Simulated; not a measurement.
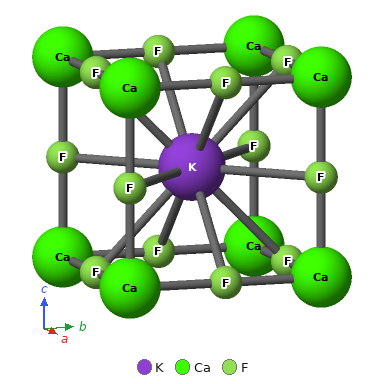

System: KCaF₃, space group Pm-3m (No. 221). The picture shows the cell.

The given structure:
```
CELL_PARAMETERS angstrom
4.48173 0.00000 0.00000
0.00000 4.48173 0.00000
0.00000 0.00000 4.48173
ATOMIC_POSITIONS crystal
K 0.50000 0.50000 0.50000
Ca 0.00000 0.00000 0.00000
F 0.00000 0.50000 0.00000
F 0.00000 0.00000 0.50000
F 0.50000 0.00000 0.00000
```

How it was computed, with an electronic-structure code: all atoms of one element of a crystal moved along a line, all else fixed, by plane-wave density functional theory with PAW datasets, free energies less that of the undisturbed cell, pressure positive in compression; scalar-relativistic. Level: PBE, no spin polarisation.

- wave cutoff: 420 eV
- k mesh: 6×6×6
- occupations: Gaussian
- smearing width: 0.05 eV
- k shift: (0, 0, 0) (mesh steps)
- start: as given
- moved element: K
- direction: (−0.7071, 0, −0.7071) (Cartesian unit vector)

What does the calculation give for the energy change, force along the direction (sum over moved atoms), pressure and gap on the k mesh against displacement? The displacement takes the values −0.300, −0.150, 0.000, 0.225 Å.

The energy rises on both sides of the starting structure, which is therefore the lowest of these points. The energy change is 0.0153 eV/cell at displacement −0.300 Å and 0.0079 eV/cell at 0.225 Å; the lowest computed point is at displacement 0.000 Å (0.0000 eV/cell). The force along the direction (sum over moved atoms) falls from 0.1213 eV/Å at displacement −0.300 Å to −0.0781 eV/Å at 0.225 Å, and changes sign near 0.00 Å. The pressure goes from 0.100 GPa at displacement −0.300 Å to −0.014 GPa at 0.225 Å, not monotonically, with a low of −0.155 GPa at 0.000 Å, and changes sign near −0.22 Å.

```csv
displacement (Å),energy change (eV/cell),force along the direction (sum over moved atoms) (eV/Å),pressure (GPa),gap on the k mesh (eV)
-0.300,0.0153,0.1213,0.100,6.165
-0.150,0.0033,0.0461,-0.094,6.150
0.000,0.0000,0.0000,-0.155,6.145
0.225,0.0079,-0.0781,-0.014,6.157
```

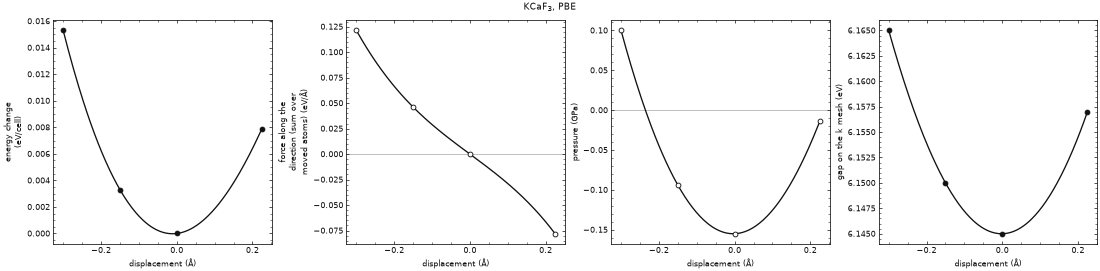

Note: reference crystal is not relaxed.

Run times: 4 of the runs behind this (PBE single point; inputs of 5 atoms) took 2.7 to 9.7 s of wall time each, on one thread (processor not recorded). The program was a development build.
